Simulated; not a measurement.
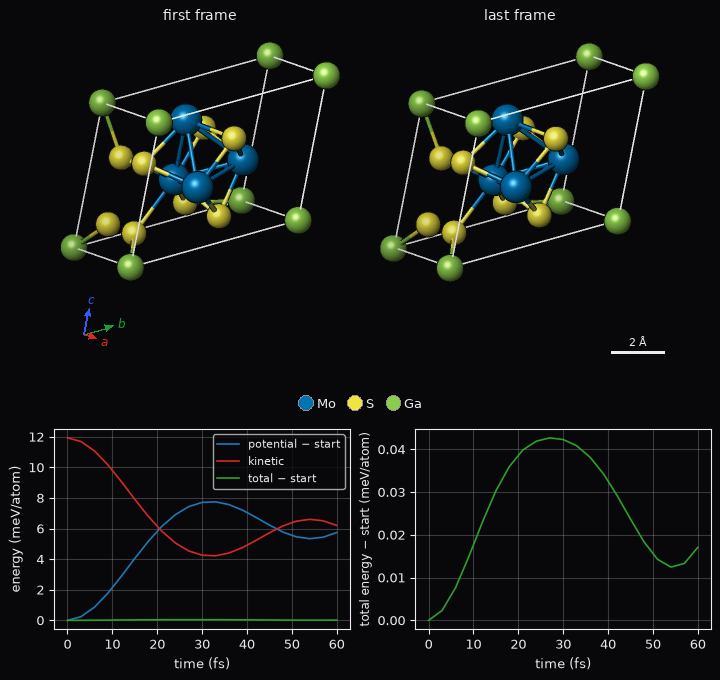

Molecular dynamics of a 13-atom cell of GaMo4S8 (set up in F-43m), 60 fs long. The picture is a ball-and-stick view of the reduced simulation cell, seen slightly off an axis. Bonds to atoms that aren't drawn are left out. Lengths and directions refer to the drawn axes.

Theory: DFT, PAW plane waves, PBE. Run with plane-wave cutoff 420 eV; k-point mesh 3 × 3 × 3; Gaussian smearing 0.1 eV; constant energy (NVE); velocities drawn for 100 K; time step 3 fs.

> Check the integration.

The total energy stays between 0 and 0.043 meV per atom of its start. A straight-line fit has a slope that amounts to +0.0049 meV per atom over 60 fs (under 0.1 % of the mean kinetic energy), and the ripple about it is 0.6 % of the kinetic energy's fluctuation. With a drift under 2 % and a ripple under 7 %, the integration is accurate. Over the second half the temperature averages 46 K (spread ±8 K). The potential energy in the second half lies on average 6.5 meV per atom above the first frame.

The run took 4.8 min on 2 threads of Arm Neoverse N1, on a shared host, peak memory 0.7 GiB.
